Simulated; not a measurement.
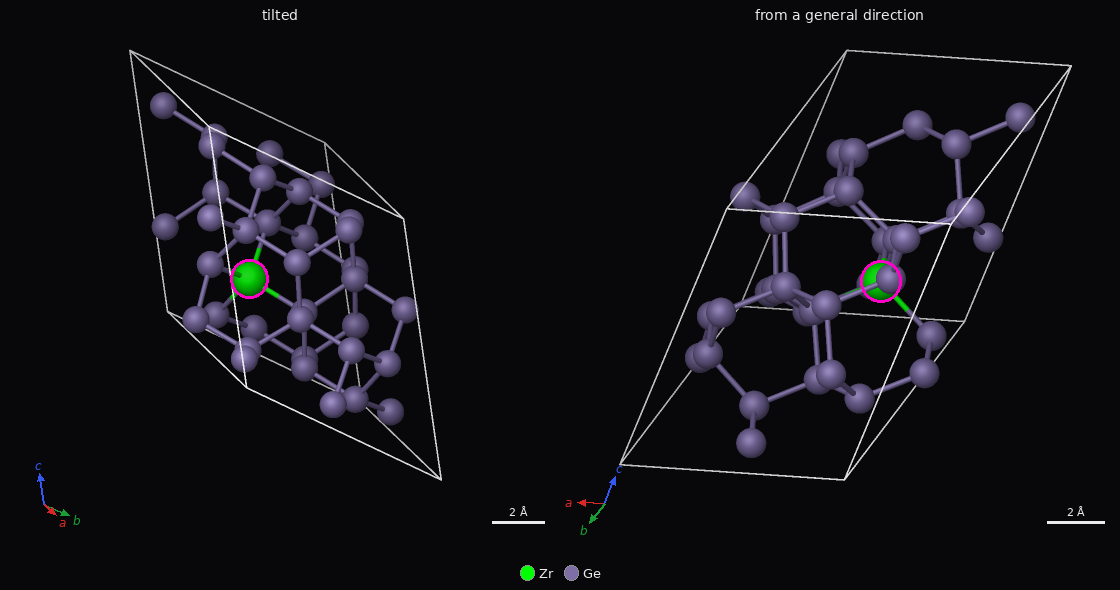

Structure drawing (ball-and-stick), viewed slightly off an axis and from a general direction. The edges of the supercell are marked. The host is Ge, in a cell of 32 sites, and the cell is neutral. A ring marks the defect's site.

Describe the defect.

Answer. Zirconium on a germanium site (a substitutional impurity). It is bonded to four Ge in a tetrahedral arrangement at about 2.6 Å.

The atoms were relaxed in the host's cell with the program, DFT PBEsol, scalar-relativistic, plane waves, PAW.

The PBEsol relaxation behind this (32 atoms in its input) needed 10 min of wall time on 4 threads of Arm Neoverse V1, with a peak memory of 4.3 GiB. The machine was shared with other jobs. The program was a development build.
